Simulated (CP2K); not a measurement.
## A series of single points on TaC

System: TaC (Fm-3m, 2 atoms in the cell).
Method: Kohn-Sham DFT of a periodic cell, PBE, GTH-PBE with UZH-TZVP basis, no spin polarisation (CP2K 2026.2).

The 6 runs differ only in the geometry, by an even scaling of the cell at fixed fractional positions. The structure derives from an entry of the Crystallography Open Database.

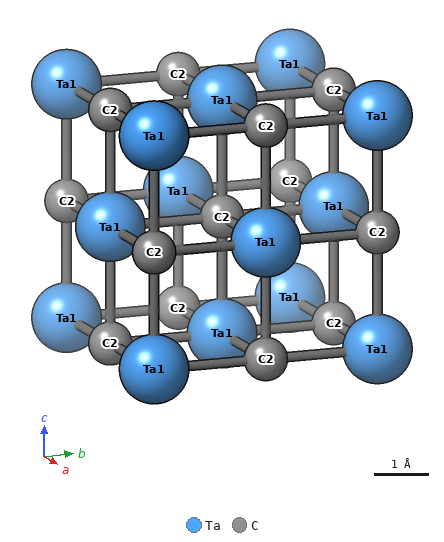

Figure 1. The structure of run 4 (ball-and-stick view of the cell 4 times as large as that of the calculation, set on its symmetry axes, seen slightly off an axis; atoms are numbered from 1 in the order of the input).

### Input of run 4
```
&GLOBAL
  PROJECT tac_eos
  RUN_TYPE ENERGY_FORCE
  PRINT_LEVEL LOW
&END GLOBAL
&FORCE_EVAL
  METHOD QS
  STRESS_TENSOR ANALYTICAL
  &DFT
    BASIS_SET_FILE_NAME BASIS_MOLOPT_UZH
    POTENTIAL_FILE_NAME POTENTIAL_UZH
    WFN_RESTART_FILE_NAME previous-RESTART.kp
    &MGRID
      CUTOFF 450
      REL_CUTOFF 60
      NGRIDS 5
    &END MGRID
    &QS
      METHOD GPW
      EPS_DEFAULT 1.0E-10
    &END QS
    &KPOINTS
      SCHEME MONKHORST-PACK 10 10 10
      GAMMA_CENTERED T
      SYMMETRY T
      SYMMETRY_BACKEND SPGLIB
    &END KPOINTS
    &SCF
      SCF_GUESS RESTART
      EPS_SCF 1.0E-6
      MAX_SCF 100
      ADDED_MOS 13
      CHOLESKY OFF
      EPS_EIGVAL 1.0E-7
      &DIAGONALIZATION ON
        ALGORITHM STANDARD
      &END DIAGONALIZATION
      &MIXING ON
        METHOD BROYDEN_MIXING
        ALPHA 0.4
        BETA 1.5
        NBUFFER 8
      &END MIXING
      &SMEAR ON
        METHOD FERMI_DIRAC
        ELECTRONIC_TEMPERATURE [K] 580.226
      &END SMEAR
    &END SCF
    &XC
      &XC_FUNCTIONAL PBE
      &END XC_FUNCTIONAL
    &END XC
    &PRINT
      &KPOINTS ON
      &END KPOINTS
      &MULLIKEN ON
      &END MULLIKEN
      &MO ON
        ENERGIES T
        OCCUPATION_NUMBERS T
        &EACH
          QS_SCF 0
        &END EACH
        ADD_LAST NUMERIC
      &END MO
    &END PRINT
  &END DFT
  &SUBSYS
    &CELL
      A 3.1646172020 0.0000000000 0.0000000000
      B 1.5823086010 2.7406388901 0.0000000000
      C 1.5823086010 0.9135462967 2.5838991253
      PERIODIC XYZ
    &END CELL
    &COORD
      SCALED
      Ta  0.0000000000 0.0000000000 0.0000000000
      C   0.5000000000 0.5000000000 0.5000000000
    &END COORD
    &KIND Ta
      BASIS_SET TZVP-MOLOPT-PBE-GTH-q13
      POTENTIAL GTH-PBE-q13
    &END KIND
    &KIND C
      BASIS_SET TZVP-MOLOPT-PBE-GTH-q4
      POTENTIAL GTH-PBE-q4
    &END KIND
    &PRINT
      &ATOMIC_COORDINATES ON
      &END ATOMIC_COORDINATES
      &CELL ON
      &END CELL
    &END PRINT
  &END SUBSYS
  &PRINT
    &FORCES ON
    &END FORCES
    &STRESS_TENSOR ON
    &END STRESS_TENSOR
  &END PRINT
&END FORCE_EVAL
```

Command:
```bash
OMP_NUM_THREADS=1 cp2k.psmp -i tac_eos.inp -o tac_eos.out
```

Lattice vectors (Å) and fractional positions of run 4:
```
   3.164617    0.000000    0.000000
   1.582309    2.740639    0.000000
   1.582309    0.913546    2.583899
Ta  0.000000  0.000000  0.000000
C   0.500000  0.500000  0.500000
```

Run 3 differs from it as follows:
```diff
-      A 3.1646172020 0.0000000000 0.0000000000
-      B 1.5823086010 2.7406388901 0.0000000000
-      C 1.5823086010 0.9135462967 2.5838991253
+      A 3.1226968064 0.0000000000 0.0000000000
+      B 1.5613484032 2.7043347626 0.0000000000
+      C 1.5613484032 0.9014449209 2.5496712657
```

### Results, with one run withheld

```csv
run,volume per atom (Å³),"free energy per atom, from the lowest run given (meV)",pressure (GPa)
1,10.326,58.81,26.94
2,10.546,28.01,18.14
3,10.766,?,?
4,11.205,0.00,−3.40
5,11.425,8.73,−9.23
6,11.645,25.04,−14.48
```

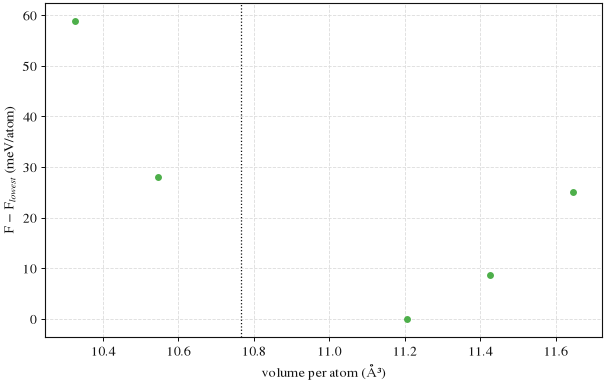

Figure 2. Free energy per atom of the runs given; the dotted line marks run 3.

Fit the runs given and predict run 3.

A cubic polynomial in V^(−2/3) (the Birch–Murnaghan form), fitted to the 5 runs given, misses them by at most 0.01 meV per atom. With x = V^(−2/3) − 0.20206 Å⁻², it reads F = −0.70767 + 1175.1 x + 6.2867e+05 x² + 2.7595e+05 x³ (meV per atom). At run 3 it gives 8.68 meV per atom, and the run itself gives 8.66. The slope of the fit gives a pressure −dF/dV of 10.18 GPa there, and the run prints 10.21 GPa. The fit has its minimum at 11.087 Å³ per atom, where V d²F/dV² gives 326 GPa: the bulk modulus at this level, since symmetry fixes the shape and the positions.

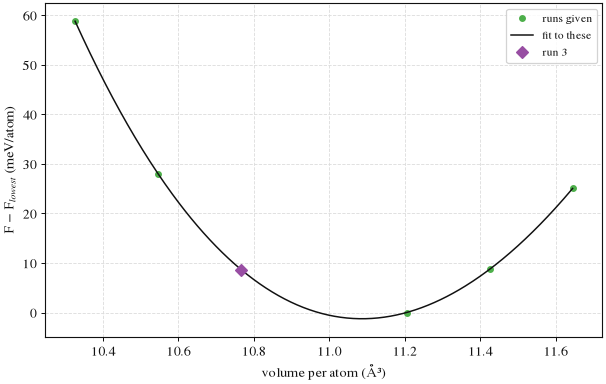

Figure 3. The fit and the withheld run.

### Some lines of the output (run 3)
```
[...]
 CELL| Volume [angstrom^3]:                                            21.531509
 CELL_REF| Volume [angstrom^3]:                                        21.531509
                        Smear method:                                FERMI_DIRAC
  Step     Update method      Time    Convergence         Total energy    Change
  Fermi energy:                                                 0.56379068797477
  Total energy:                                               -63.92115860356754
  Total energy (extrapolated to T->0):                        -63.92110930705520
 MO| E(Fermi):            0.563791 a.u.         15.341525 eV
 MO| Band gap:            0.177404 a.u.          4.827420 eV
 MO| Band gap:            0.169790 a.u.          4.620229 eV
```

Notes: Spin–orbit coupling is left out, which matters for Ta.

Run times: 6 timed runs behind this (PBE single point; inputs of 2 atoms) took 94 s to 3.6 min of wall time each (median 2.1 min), on one thread of Arm Neoverse V1. The hosts were shared with other jobs, which can slow a run.
